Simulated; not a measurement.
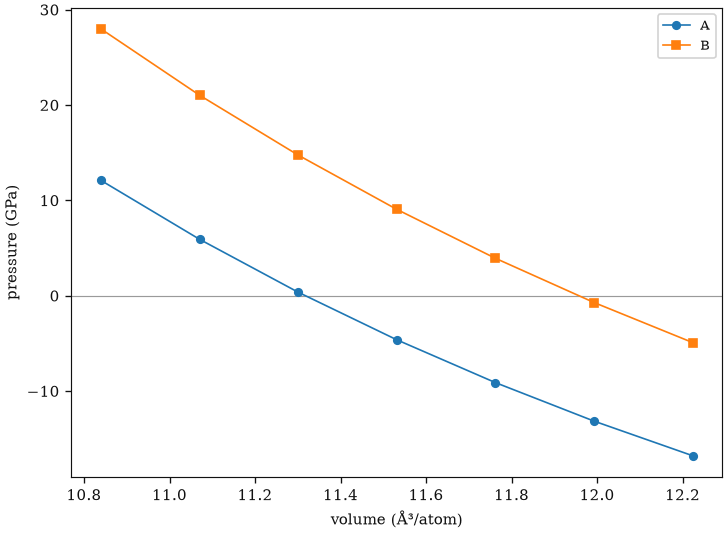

Plotted: pressure against volume, with one curve for each functional, for HfO₂ (space group P2_1/c). The labels are replaced by letters. In alphabetical order the cases are: PBEsol + D3(BJ); rPW86-PBE + rVV10.

How it was computed, with an electronic-structure code: plane-wave DFT, no spin polarisation; energies at scaled volumes of the given cell, shape and fractions fixed, counted from the fit's minimum, third-order Birch-Murnaghan fit. All runs: no spin polarisation.

| setting | value |
| --- | --- |
| k mesh | 5×5×5 |
| occupations | Fermi–Dirac |
| smearing width | 0.05 eV |
| potentials | built-in PAW |
| wave cutoff | 420 eV |

Q: Which letter stands for which functional?

A: A: PBEsol + D3(BJ); B: rPW86-PBE + rVV10.

Keep in mind: the functional was run on potentials made for another functional (rPW86-PBE + rVV10); the atomic fractions, and in a volume scan the shape, are frozen while scaling, which makes layered, chain and framework solids too stiff.

Cost: 16 timed runs behind this (inputs of 12 atoms) took 17 s to 2.6 min of wall time each (median 21 s), on 2 threads of Arm Neoverse V2. The hosts were shared with other jobs. The program was a development build.
